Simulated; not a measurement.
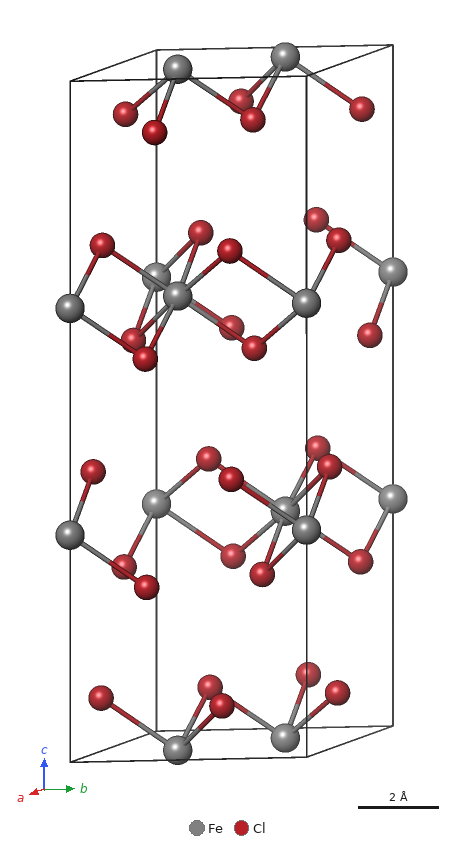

Figure: ball-and-stick view slightly off an axis. Thin lines show the conventional unit cell, with boundary atoms drawn in all their periodic places.

Cell parameters: a = 6.056 Å, b = 6.056 Å, c = 17.407 Å, α = 90.00°, β = 90.00°, γ = 120.00°.

The composition is FeCl$_{3}$.

### What lattice type does the structure have?

Rhombohedral (trigonal R) lattice; the crystal system is trigonal.

### How many neighbours does Fe have, and of what kind?

Six Cl in an octahedral arrangement at about 2.4 Å.

### What are the neighbours of Cl?

Each Cl has two Fe in a bent arrangement at about 2.4 Å.

### How far does the bonding extend?

The contacts within bonding distance build FeCl3 layers parallel to (001).

The structure comes from a structure based on an entry of the Crystallography Open Database. Earlier steps of the study may have refined or changed the cell and positions. The program was used for an electronic-structure calculation on it.

Cost: the PBE+D3(BJ) single point behind this (8 atoms in its input) took 7.3 s (wall time) on 4 threads (processor not recorded). The program was a development build.
